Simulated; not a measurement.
Geometry relaxation, with input and output: Pt$_{6}$HS$_{12}$ (part 1 of 3)

The run: geometry relaxation of Pt$_{6}$HS$_{12}$ (defect cell, 19 atoms in the cell). Method and program: DFT PBE+D3(BJ), scalar-relativistic, plane waves, PAW, no spin polarisation.

The structure derives from an entry of the Crystallography Open Database. It belongs to a series of runs on one base structure; here: H interstitial, charge +0, atoms relaxed.

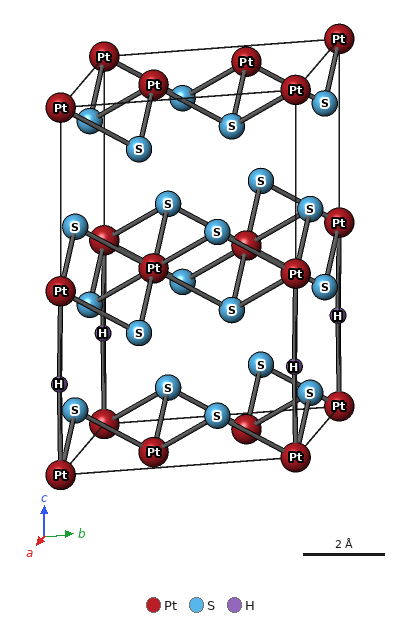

The starting structure (ball-and-stick view of the cell of the calculation, seen slightly off an axis).

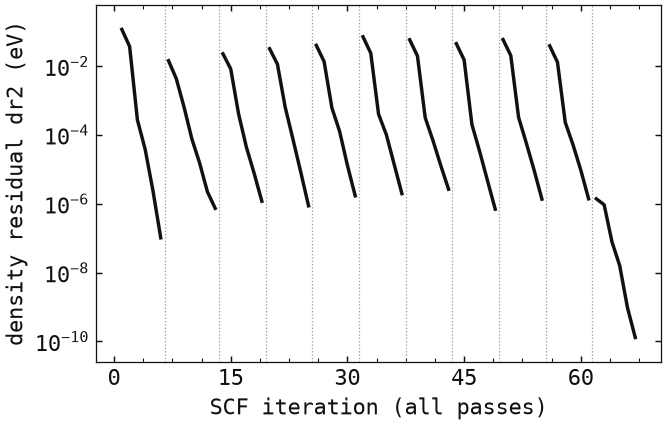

Convergence of the self-consistent field: density residual dr2 against the SCF iteration. The dotted lines part the SCF passes of the relaxation: geometry steps, rejected trials and re-solves on a re-selected basis. The 11 passes take 6 to 7 iterations each, 67 in all.

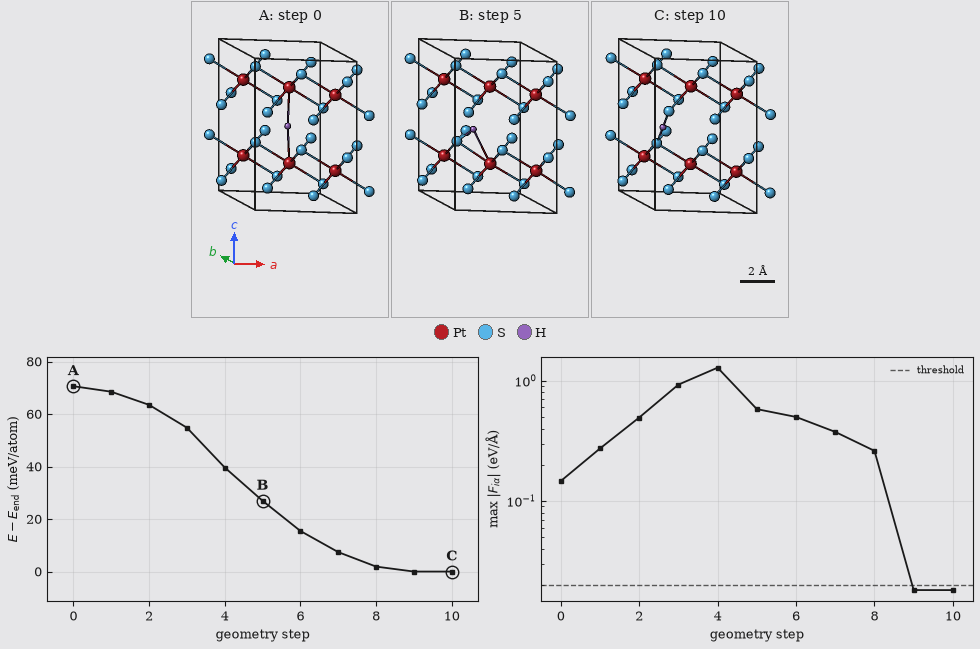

Frames of the relaxation (ball-and-stick view of the cell of the calculation (origin shifted), with bonded neighbours outside it, seen slightly off an axis) above the curves, on which the letters mark them (the first geometry is step 0 here and step 1 in the log).

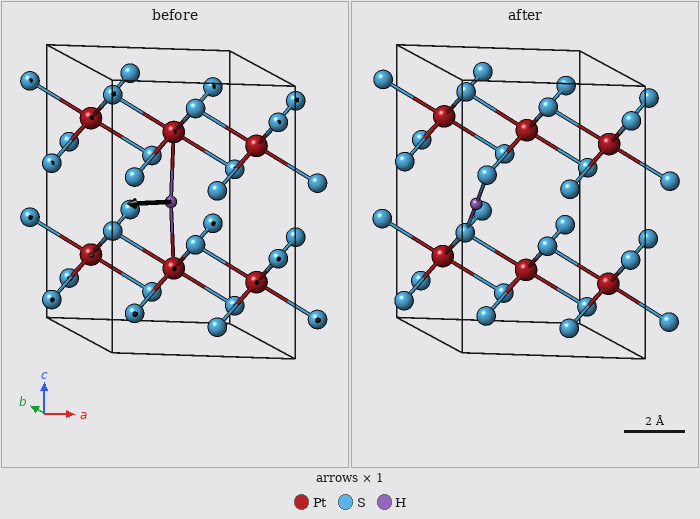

Before (left) and after (right) the relaxation, at one scale (ball-and-stick view of the cell of the calculation (origin shifted), with bonded neighbours outside it, seen slightly off an axis). The black arrows give the displacements, at true length. The atom that moves furthest is H19 (1.59 Å). By element the largest moves are H 1.59 Å, S 0.17 Å, Pt 0.14 Å. The lattice vectors keep their values. Among the contacts that change: S13–H19 2.306 → 1.579 Å, Pt3–H19 2.283 → 2.991 Å, S9–H19 2.253 → 1.574 Å, Pt4–H19 2.383 → 2.992 Å. New near contacts form: S13–H19 (2.31 → 1.58 Å), S9–H19 (2.25 → 1.57 Å). The energy falls by 70.6 meV per atom in 10 geometry steps. Largest force component: 0.15 eV/Å at the start, 0.018 eV/Å at the end. (Atoms are counted from 1 in the order of the input.)

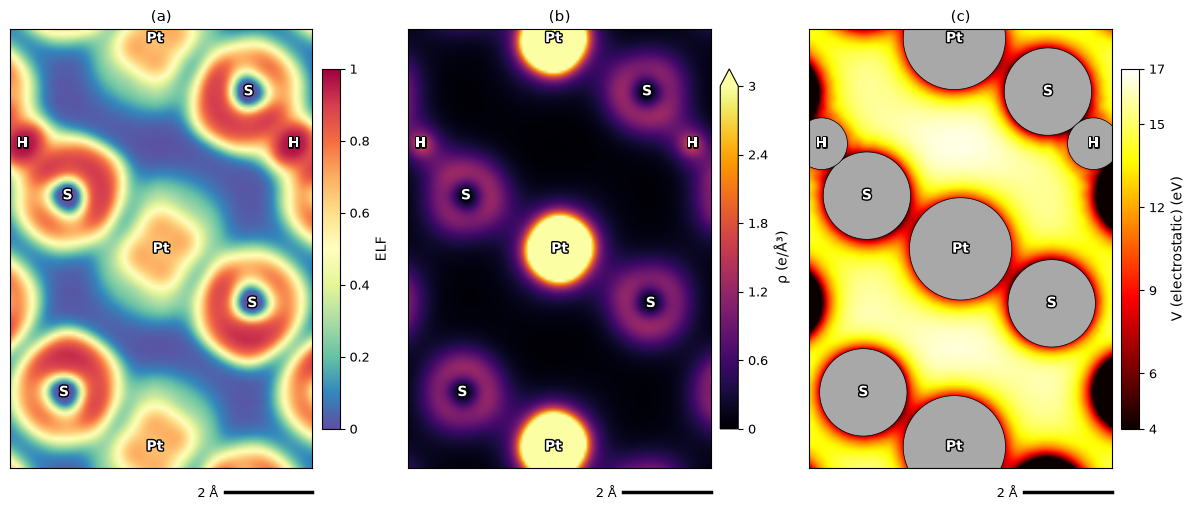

(a) electron localisation function; (b) valence pseudo-density; (c) electrostatic potential (local pseudopotential plus Hartree) felt by an electron on the (100) plane of the calculation cell. Grey discs, where drawn, cover atomic cores. The section cuts through Pt, S and H sites. S–H (1.57 Å): the density is about 1.1 e/Å³ at the midpoint, with its minimum of 0.87 e/Å³ about 1.1 Å from S; the ELF climbs to about 0.95 towards the hydrogen, as it does in any bond to H. Pt–S (2.42 Å): the density is about 0.63 e/Å³ at the midpoint; the ELF is about 0.45 at the midpoint. Away from the nuclei the density in this plane falls to 0.02 e/Å³ at its lowest. The strong features right at Pt lie inside the PAW spheres (semicore, d or f shells) and say nothing about bonding. Outside the cores the potential energy rises away from the atoms and is highest about 2.3 Å from the nearest atoms; outside the discs it spans about 12 eV, and its zero is arbitrary. In a PAW calculation such maps are meaningful between the atoms, not at the nuclei.

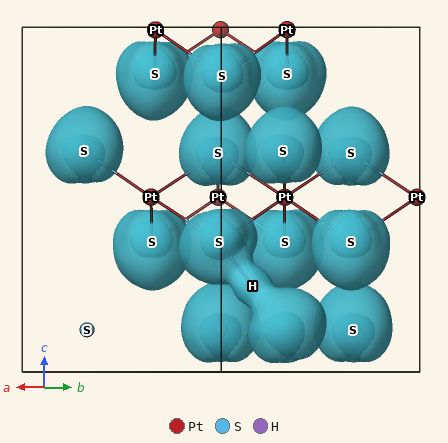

Isosurface of the ELF at 0.7 (cyan), seen along [110]. Only the valence region is drawn (cores and ρ < 0.01 e/Å³ removed). Sticks mark near contacts. The outline is the calculation cell. Profiles from the grid: S–H (1.57 Å): the ELF climbs to about 0.95 towards the hydrogen. Pt–S (2.38 Å): the ELF is about 0.45 at the midpoint.

The input that produced these results follows, with the program's output.

Input file:
```yaml
crystal:
  lattice:
    - [0.0, -6.2064721004, 0.0]
    - [5.3749625069, 3.1032360502, 0.0]
    - [0.0, 0.0, 9.3245486798]
  atoms:
    - { symbol: Pt, position: [0.6666666667, 0.3333333333, 0.0] }
    - { symbol: Pt, position: [0.6666666667, 0.3333333333, 0.5] }
    - { symbol: Pt, position: [0.0, 0.0, 0.0] }
    - { symbol: Pt, position: [0.0, 0.0, 0.5] }
    - { symbol: Pt, position: [0.3333333333, 0.6666666667, 0.0] }
    - { symbol: Pt, position: [0.3333333333, 0.6666666667, 0.5] }
    - { symbol: S, position: [0.3333333333, 0.3333333333, 0.1293758707] }
    - { symbol: S, position: [0.3333333333, 0.3333333333, 0.6293758707] }
    - { symbol: S, position: [0.6666666667, 0.0, 0.1293758707] }
    - { symbol: S, position: [0.6666666667, 0.0, 0.6293758707] }
    - { symbol: S, position: [0.0, 0.6666666667, 0.1293758707] }
    - { symbol: S, position: [0.0, 0.6666666667, 0.6293758707] }
    - { symbol: S, position: [0.6666666667, 0.6666666667, 0.3706241293] }
    - { symbol: S, position: [0.6666666667, 0.6666666667, 0.8706241293] }
    - { symbol: S, position: [0.0, 0.3333333333, 0.3706241293] }
    - { symbol: S, position: [0.0, 0.3333333333, 0.8706241293] }
    - { symbol: S, position: [0.3333333333, 1.0, 0.3706241293] }
    - { symbol: S, position: [0.3333333333, 1.0, 0.8706241293] }
    - { symbol: H, position: [-0.0186994806, -0.0087294947, 0.2446370648] }
basis:
  ecutwfc: 420
  xc_grid: 2
kpoints:
  mp_grid: { grid: [4, 4, 3], shift: [0.0, 0.0, 0.0] }
hamiltonian:
  xc: pbe
  dispersion: d3bj
scf:
  occupations: { method: gaussian, width: 0.1 }
output:
  forces: true
  stress: false
  eigenvalues: true
  write_density: true
  write_potential: true
  elf: true
  volumetric_format: npy
relax:
  adjacent_minimum: "off"
  f_tol: 0.02
  max_steps: 60
```

Launched with:
```bash
dft run input.yaml --threads 4 --pin off --max-ram 8192MiB --backend cpu --events-out ev --progress --plain --runs-dir out
```

Log:
```
Engine: dft, aarch64-unknown-linux-gnu
Pseudopotentials: kind: paw
Pseudopotential: Pt, paw, valence charge 18, recommended cutoff 420 eV (normal), Pt.paw
Pseudopotential: S, paw, valence charge 6, recommended cutoff 420 eV (normal), S.paw
Pseudopotential: H, paw, valence charge 1, recommended cutoff 420 eV (normal), H.paw
Functional definition: PBE
  parameter kappa = 0.804
  parameter beta = 0.06672455060314922
  exchange = pbe_x(kappa = kappa, mu = beta*pi^2/3)
  correlation = pbe_c(beta = beta)
Crystal: 19 atoms, lattice volume = 311.063 Å³
Basis set: ecut = 420 eV, 6085 PW (Γ), exchange–correlation on 90×90×128 points (8 copies of the dense FFT grid, shifted against one another)
Bands: 110, of which v1, the nominal top of the filled ones, is band 91 counted from 1 (90 counted from 0)
Symmetry: 1 space group operations
Space group: P1 (ITA 1), of the structure as read, at distance tolerance 6.8e-5 Å
k-points: 26 of 48 (time reversal used)
Non-local potential: Pt, projectors of the file, l = 0: 3, l = 1: 2, l = 2: 2, l = 3: 1
Non-local potential: S, projectors of the file, l = 0: 2, l = 1: 2, l = 2: 2
Non-local potential: H, projectors of the file, l = 0: 2, l = 1: 1
PAW form: soft (Blöchl's): semilocal exchange-correlation on the pseudo side does not see the compensation charge
PAW one-centre angular grid: Pt, 590 points (default); XC on 64 Gauss nodes
PAW one-centre angular grid: S, 110 points (default); XC on 64 Gauss nodes
PAW one-centre angular grid: H, 110 points (default); XC on 64 Gauss nodes
Initial density: superposition of atomic densities (neutral atoms: chi_scale 0, normalization atom), corrected by the library's trained network
Initial wavefunctions: pseudopotential atomic-orbital guess
Functional: x = pbe(κ = 0.804, μ = 0.2195149727645171), c = pbe(β = 0.06672455060314922)
SCF iter   1: F=—  HF=-85990.480231 eV  |F-HF|=—  |Δ(HF+E_count)|=         —  Δρ=5.12e-3  dr2=1.17e-1  ethr=1.77e-3  ⟨swp⟩=5.3  Hψ=10707  notcnv=0  defer=37
preconditioner: auto → Resta (q_TF=auto, 2.493 Å⁻¹)  ε∞=8.6  [insulator: Δε(μ)=0.166 eV  Ē_g=8.833 eV  σ=0.100 eV  W_gap=0.66  n_scr=96 (ndim 8)  ℏωp=24.3 eV  f_vac=0.003  D(μ)=2.04/eV (n_scr^D=2)  ε∞_Penn≈8.6]
SCF iter   2: F=—  HF=-85990.468761 eV  |F-HF|=—  |Δ(HF+E_count)|=   1.15e-2  Δρ=2.86e-3  dr2=3.74e-2  ethr=6.48e-5  ⟨swp⟩=1.4  Hψ=3312  notcnv=0  defer=46
SCF iter   3: F=—  HF=-85990.463382 eV  |F-HF|=—  |Δ(HF+E_count)|=   5.38e-3  Δρ=3.00e-4  dr2=2.75e-4  ethr=2.07e-5  ⟨swp⟩=2.0  Hψ=3971  notcnv=0  defer=46
SCF iter   4: F=—  HF=-85990.463455 eV  |F-HF|=—  |Δ(HF+E_count)|=   7.28e-5  Δρ=9.21e-5  dr2=3.81e-5  ethr=1.52e-7  ⟨swp⟩=2.0  Hψ=4583  notcnv=0  defer=47
iter 5 did not close the SCF: its close was put off for the readings that it lacked (scf_convergence_deferred on its scf_iter line)
SCF iter   5: F=-85990.463463 eV  HF=-85990.463462 eV  |F-HF|=6.16e-7  |Δ(HF+E_count)|=   6.81e-6  Δρ=2.13e-5  dr2=2.40e-6  ethr=2.10e-8  ⟨swp⟩=2.0  Hψ=3972  notcnv=0  defer=47
SCF iter   6: F=-85990.463463 eV  HF=-85990.463463 eV  |F-HF|=7.64e-8  |Δ(HF+E_count)|=   1.30e-6  Δρ=5.20e-6  dr2=1.02e-7  ethr=1.32e-9  ⟨swp⟩=13.3  Hψ=22986  notcnv=0
SCF 1 converged in 6 iterations: F = -85990.463463 eV  dr2 = 1.02e-7
  greatest PAW one-centre occupation: 1.000 electrons in one spin orbital (limit 2), on the Pt atom at site 2 (counted from 0), in its partial waves of l = 0
relax step   1: F+E_penalty+E_count = -85990.46346327 eV  Δ(F+E_penalty+E_count) = +0.000e0 eV  max|allowed force component| = 1.463e-1 eV/Å  Δτ_max = 0.0000 Å  (6 SCF iters, dr2 threshold 1.00e-5 eV, accepted)
Initial density: handed on by an earlier stage of this run
Initial wavefunctions: those handed on with the density
iter 1 solved again at ethr=7.92e-6 eV; its pass at ethr=3.10e-3 eV (dr2=1.43e-2 eV) is discarded
SCF iter   1: F=—  HF=-85990.504637 eV  |F-HF|=—  |Δ(HF+E_count)|=         —  Δρ=3.88e-3  dr2=1.44e-2  ethr=7.92e-6  ⟨swp⟩=1.9  Hψ=8439  notcnv=0  defer=322
preconditioner: auto → Kerker (q_TF=auto, 2.493 Å⁻¹)  [metal: Δε(μ)=0.008 eV  Ē_g=8.827 eV  σ=0.100 eV  W_gap=0.05  n_scr=96 (ndim 8)  ℏωp=24.3 eV  f_vac=0.002  D(μ)=3.17/eV (n_scr^D=22)]
SCF iter   2: F=—  HF=-85990.503643 eV  |F-HF|=—  |Δ(HF+E_count)|=   9.94e-4  Δρ=2.12e-3  dr2=4.32e-3  ethr=7.92e-6  ⟨swp⟩=1.0  Hψ=2538  notcnv=0  defer=322
SCF iter   3: F=—  HF=-85990.503391 eV  |F-HF|=—  |Δ(HF+E_count)|=   2.52e-4  Δρ=3.89e-4  dr2=6.42e-4  ethr=2.39e-6  ⟨swp⟩=2.4  Hψ=4304  notcnv=0  defer=322
SCF iter   4: F=—  HF=-85990.503333 eV  |F-HF|=—  |Δ(HF+E_count)|=   5.84e-5  Δρ=1.25e-4  dr2=7.71e-5  ethr=3.55e-7  ⟨swp⟩=2.0  Hψ=4569  notcnv=0  defer=322
SCF iter   5: F=—  HF=-85990.503332 eV  |F-HF|=—  |Δ(HF+E_count)|=   6.46e-7  Δρ=4.12e-5  dr2=1.52e-5  ethr=4.26e-8  ⟨swp⟩=2.0  Hψ=3948  notcnv=0  defer=322
SCF iter   6: F=—  HF=-85990.503332 eV  |F-HF|=—  |Δ(HF+E_count)|=   5.77e-7  Δρ=1.55e-5  dr2=2.23e-6  ethr=8.42e-9  ⟨swp⟩=2.0  Hψ=3899  notcnv=0  defer=322
SCF iter   7: F=-85990.503331 eV  HF=-85990.503332 eV  |F-HF|=5.38e-7  |Δ(HF+E_count)|=   1.06e-7  Δρ=1.04e-5  dr2=7.36e-7  ethr=7.39e-10  ⟨swp⟩=14.7  Hψ=21143  notcnv=0
SCF 2 converged in 7 iterations: F = -85990.503331 eV  dr2 = 7.36e-7
relax step   2: F+E_penalty+E_count = -85990.50333141 eV  Δ(F+E_penalty+E_count) = -3.987e-2 eV  max|allowed force component| = 2.731e-1 eV/Å  Δτ_max = 0.1375 Å  (7 SCF iters, dr2 threshold 1.34e-6 eV, accepted)
SCF iter   1: F=—  HF=-85990.601129 eV  |F-HF|=—  |Δ(HF+E_count)|=         —  Δρ=3.67e-3  dr2=2.28e-2  ethr=1.33e-4  ⟨swp⟩=2.9  Hψ=5492  notcnv=0  defer=301
preconditioner: auto → Kerker (q_TF=auto, 2.493 Å⁻¹)  [metal: Δε(μ)=0.019 eV  Ē_g=8.838 eV  σ=0.100 eV  W_gap=0.11  n_scr=96 (ndim 8)  ℏωp=24.3 eV  f_vac=0.002  D(μ)=4.21/eV (n_scr^D=22)]
SCF iter   2: F=—  HF=-85990.599403 eV  |F-HF|=—  |Δ(HF+E_count)|=   1.73e-3  Δρ=2.04e-3  dr2=8.27e-3  ethr=1.26e-5  ⟨swp⟩=1.2  Hψ=3316  notcnv=0  defer=289
SCF iter   3: F=—  HF=-85990.598421 eV  |F-HF|=—  |Δ(HF+E_count)|=   9.82e-4  Δρ=2.39e-4  dr2=4.17e-4  ethr=4.57e-6  ⟨swp⟩=2.0  Hψ=3878  notcnv=0  defer=289
SCF iter   4: F=—  HF=-85990.598430 eV  |F-HF|=—  |Δ(HF+E_count)|=   9.05e-6  Δρ=8.72e-5  dr2=4.51e-5  ethr=2.30e-7  ⟨swp⟩=2.0  Hψ=3886  notcnv=0  defer=289
SCF iter   5: F=—  HF=-85990.598430 eV  |F-HF|=—  |Δ(HF+E_count)|=   3.33e-7  Δρ=2.68e-5  dr2=7.77e-6  ethr=2.49e-8  ⟨swp⟩=2.0  Hψ=3974  notcnv=0  defer=289
SCF iter   6: F=-85990.598429 eV  HF=-85990.598430 eV  |F-HF|=9.55e-7  |Δ(HF+E_count)|=   2.82e-7  Δρ=7.94e-6  dr2=1.18e-6  ethr=2.58e-9  ⟨swp⟩=15.3  Hψ=21595  notcnv=0
SCF 3 converged in 6 iterations: F = -85990.598429 eV  dr2 = 1.18e-6
relax step   3: F+E_penalty+E_count = -85990.59842900 eV  Δ(F+E_penalty+E_count) = -9.510e-2 eV  max|allowed force component| = 4.943e-1 eV/Å  Δτ_max = 0.1951 Å  (6 SCF iters, dr2 threshold 4.66e-6 eV, accepted)
SCF iter   1: F=—  HF=-85990.767712 eV  |F-HF|=—  |Δ(HF+E_count)|=         —  Δρ=4.55e-3  dr2=3.21e-2  ethr=1.31e-4  ⟨swp⟩=3.6  Hψ=6116  notcnv=0  defer=274
preconditioner: auto → Kerker (q_TF=auto, 2.493 Å⁻¹)  [metal: Δε(μ)=0.017 eV  Ē_g=8.853 eV  σ=0.100 eV  W_gap=0.09  n_scr=96 (ndim 8)  ℏωp=24.3 eV  f_vac=0.002  D(μ)=5.17/eV (n_scr^D=22)]
SCF iter   2: F=—  HF=-85990.765171 eV  |F-HF|=—  |Δ(HF+E_count)|=   2.54e-3  Δρ=2.52e-3  dr2=1.14e-2  ethr=1.77e-5  ⟨swp⟩=1.1  Hψ=3308  notcnv=0  defer=268
SCF iter   3: F=—  HF=-85990.763785 eV  |F-HF|=—  |Δ(HF+E_count)|=   1.39e-3  Δρ=2.95e-4  dr2=6.40e-4  ethr=6.29e-6  ⟨swp⟩=2.1  Hψ=4017  notcnv=0  defer=268
SCF iter   4: F=—  HF=-85990.763725 eV  |F-HF|=—  |Δ(HF+E_count)|=   5.93e-5  Δρ=1.02e-4  dr2=7.44e-5  ethr=3.53e-7  ⟨swp⟩=2.0  Hψ=3956  notcnv=0  defer=268
iter 5 did not close the SCF: its close was put off for the readings that it lacked (scf_convergence_deferred on its scf_iter line)
SCF iter   5: F=-85990.763723 eV  HF=-85990.763727 eV  |F-HF|=4.45e-6  |Δ(HF+E_count)|=   2.14e-6  Δρ=3.00e-5  dr2=8.32e-6  ethr=4.11e-8  ⟨swp⟩=2.0  Hψ=4017  notcnv=0  defer=268
SCF iter   6: F=-85990.763727 eV  HF=-85990.763728 eV  |F-HF|=5.24e-7  |Δ(HF+E_count)|=   4.84e-7  Δρ=8.93e-6  dr2=8.71e-7  ethr=4.59e-9  ⟨swp⟩=13.1  Hψ=20969  notcnv=0
SCF 4 converged in 6 iterations: F = -85990.763727 eV  dr2 = 8.71e-7
  greatest PAW one-centre occupation: 1.000 electrons in one spin orbital (limit 2), on the Pt atom at site 3 (counted from 0), in its partial waves of l = 0
relax step   4: F+E_penalty+E_count = -85990.76372746 eV  Δ(F+E_penalty+E_count) = -1.653e-1 eV  max|allowed force component| = 9.290e-1 eV/Å  Δτ_max = 0.1949 Å  (6 SCF iters, dr2 threshold 1.00e-4 eV, accepted)
SCF iter   1: F=—  HF=-85991.057044 eV  |F-HF|=—  |Δ(HF+E_count)|=         —  Δρ=5.20e-3  dr2=4.02e-2  ethr=1.87e-4  ⟨swp⟩=4.0  Hψ=7167  notcnv=0  defer=267
preconditioner: auto → Kerker (q_TF=auto, 2.493 Å⁻¹)  [metal: Δε(μ)=0.031 eV  Ē_g=8.874 eV  σ=0.100 eV  W_gap=0.17  n_scr=96 (ndim 8)  ℏωp=24.3 eV  f_vac=0.002  D(μ)=5.52/eV (n_scr^D=34)]
SCF iter   2: F=—  HF=-85991.053553 eV  |F-HF|=—  |Δ(HF+E_count)|=   3.49e-3  Δρ=2.90e-3  dr2=1.36e-2  ethr=2.22e-5  ⟨swp⟩=1.2  Hψ=3309  notcnv=0  defer=260
SCF iter   3: F=—  HF=-85991.051900 eV  |F-HF|=—  |Δ(HF+E_count)|=   1.65e-3  Δρ=3.19e-4  dr2=6.17e-4  ethr=7.53e-6  ⟨swp⟩=2.4  Hψ=4391  notcnv=0  defer=260
SCF iter   4: F=—  HF=-85991.051864 eV  |F-HF|=—  |Δ(HF+E_count)|=   3.65e-5  Δρ=1.07e-4  dr2=1.26e-4  ethr=3.41e-7  ⟨swp⟩=2.1  Hψ=3798  notcnv=0  defer=260
iter 5 did not close the SCF: its close was put off for the readings that it lacked (scf_convergence_deferred on its scf_iter line)
SCF iter   5: F=-85991.051855 eV  HF=-85991.051862 eV  |F-HF|=7.58e-6  |Δ(HF+E_count)|=   1.68e-6  Δρ=3.31e-5  dr2=1.30e-5  ethr=6.93e-8  ⟨swp⟩=2.0  Hψ=4023  notcnv=0  defer=260
SCF iter   6: F=-85991.051861 eV  HF=-85991.051863 eV  |F-HF|=1.15e-6  |Δ(HF+E_count)|=   4.94e-7  Δρ=1.10e-5  dr2=1.70e-6  ethr=7.19e-9  ⟨swp⟩=13.3  Hψ=21089  notcnv=0
SCF 5 converged in 6 iterations: F = -85991.051861 eV  dr2 = 1.70e-6
relax step   5: F+E_penalty+E_count = -85991.05186145 eV  Δ(F+E_penalty+E_count) = -2.881e-1 eV  max|allowed force component| = 1.285e0 eV/Å  Δτ_max = 0.1976 Å  (6 SCF iters, dr2 threshold 1.00e-4 eV, accepted)
```

Time and hardware: the PBE+D3(BJ) relaxation behind this (19 atoms in its input) took 5.8 min of wall time on 4 threads of Arm Neoverse V1, with a peak memory of 1.4 GiB. The host was shared, and the program was a development build.
